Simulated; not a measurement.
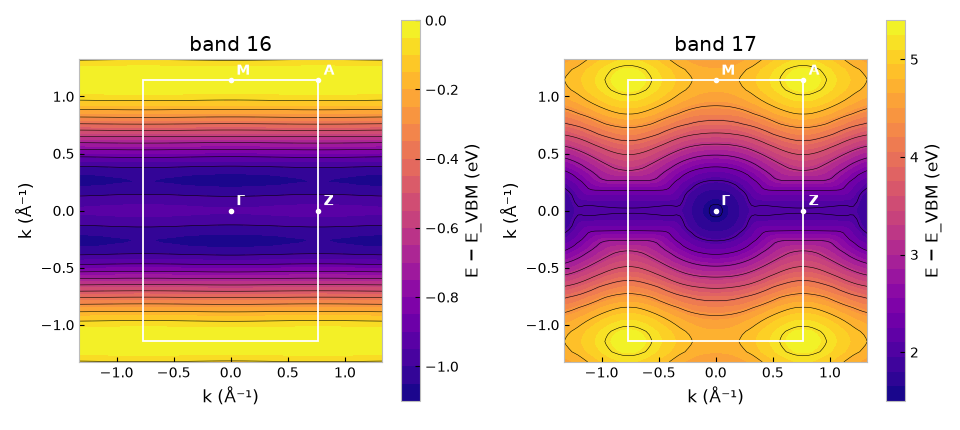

Two bands of TaO₂F in space group P4/mmm over the plane through Γ, Z and M: the highest mostly filled and the lowest mostly empty one.

These are results of DFT PBE, scalar-relativistic, plane waves, PAW; levels and slopes on a dense k mesh at the converged density, not measurements. No spin polarisation. Mesh 24×24×24, interpolated with the band slopes. The geometry was not relaxed. The cell comes from a database of computed structures, not from a measurement.

**Give both levels and their distance at the named points.**

```json
{"point": "Γ", "lower band (eV)": "−0.94", "upper band (eV)": "1.58", "distance (eV)": "2.52"}
{"point": "Z", "lower band (eV)": "−0.93", "upper band (eV)": "1.98", "distance (eV)": "2.92"}
{"point": "M", "lower band (eV)": "−0.01", "upper band (eV)": "4.72", "distance (eV)": "4.73"}
{"point": "A", "lower band (eV)": "0.00", "upper band (eV)": "5.32", "distance (eV)": "5.32"}
```

**Where are the band edges of the whole zone?**

The valence band has one maximum at A, flat along one line in k (constant-energy surfaces there are tubes), with masses 1.21 and 1.21 mₑ across; the conduction band has one minimum at Γ, two bands meeting there, with masses of 0.24 and over 10 mₑ along x, 0.24 and over 10 mₑ along y and 0.73 mₑ along z. The gap is indirect, 1.58 eV at this level of theory (semilocal functionals give gaps that are too small, and can reorder valleys that lie close).

Spin-orbit coupling, left out here, can change the gap, its kind, the place of the band edges and the masses, since the compound holds Ta.

The run behind this (4 atoms in its input) took 64 s (wall time) on one thread of Arm Neoverse V2, with a peak memory of 0.94 GiB. Command: `dft run input.yaml --threads 1 --pin off --max-ram 3072MiB --backend cpu --events-out ev --progress --plain --runs-dir out`. The host was shared, and the program was a development build.
